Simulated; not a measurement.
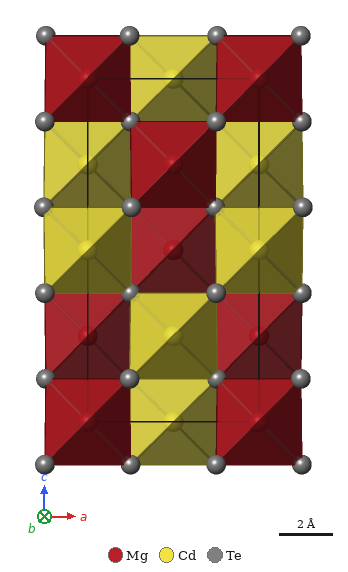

A crystal of MgCdTe₂ (set up in I-42d), before the relaxation. The picture is a polyhedral view of the conventional cell (2 times the calculation's cell), seen along the b axis. Lengths and directions refer to the drawn axes.

These are results of an electronic-structure code, DFT PBE, scalar-relativistic, plane waves, PAW, not measurements.

The input:
```yaml
crystal:
  lattice:
    - [-3.2563325, 3.2563325, 6.52149714]
    - [3.2563325, -3.2563325, 6.52149714]
    - [3.2563325, 3.2563325, -6.52149714]
  atoms:
    - { symbol: Mg, position: [0.75, 0.25, 0.5] }
    - { symbol: Mg, position: [0.0, 0.0, 0.0] }
    - { symbol: Cd, position: [0.25, 0.75, 0.5] }
    - { symbol: Cd, position: [0.5, 0.5, 0.0] }
    - { symbol: Te, position: [0.63079052, 0.625, 0.50579052] }
    - { symbol: Te, position: [0.11920948, 0.125, 0.49420948] }
    - { symbol: Te, position: [0.875, 0.36920948, 0.99420948] }
    - { symbol: Te, position: [0.375, 0.88079052, 0.00579052] }
basis:
  ecutwfc: 420
kpoints:
  mp_grid: { grid: [6, 6, 6] }
hamiltonian:
  xc: pbe
scf:
  occupations: { method: gaussian, width: 0.02 }
output:
  forces: true
  stress: true
  eigenvalues: true
  write_density: true
  write_potential: true
  elf: true
  volumetric_format: npy
relax:
  adjacent_minimum: "off"
  f_tol: 0.005
  max_steps: 80
  cell: { stress_tol: 0.05 }
```

Command:
```bash
dft run input.yaml --threads 4 --pin off --max-ram 9216MiB --backend cpu --events-out ev --progress --plain --runs-dir out
```

> Where does the relaxation end?

The energy falls by 1.8 meV per atom in 2 accepted moves (3 points after the start). The largest force component goes from 0.037 to 0.0029 eV/Å. The pressure goes from 0.79 to −0.02 GPa. The SCF was repeated once at an unchanged geometry on a basis and grid sized afresh for the cell, which shifted the energy by 0.1 meV per atom at most. The atoms keep their places relative to the cell (all moves are under 0.005 Å). The drawn cell changes as follows: a = b 6.513 → 6.559 Å (+0.7 %), c 13.043 → 13.147 Å (+0.8 %); the volume changes by +2.2 %. Some distances before and after: Cd3–Te5 2.843 → 2.866 Å, Mg1–Te5 2.800 → 2.819 Å. The space group stays I-42d (No. 122).

Step by step:

| step | E − E(0), meV/atom | largest force component, eV/Å | pressure, GPa | volume, Å³/atom | note |
| --- | --- | --- | --- | --- | --- |
| 0 | 0.00 | 0.0371 | 0.79 | 34.576 |  |
| 1 | -1.06 | 0.0552 | -0.39 | 35.733 |  |
| 2 | -1.73 | 0.0029 | -0.02 | 35.350 |  |
| 3 | -1.84 | 0.0029 | -0.02 | 35.350 | same geometry, new basis |

Timing: the PBE cell relaxation behind this (8 atoms in its input) took 87 s of wall time on 4 threads of Arm Neoverse V1, with a peak memory of 1.1 GiB. The host was shared, and the program was a development build.
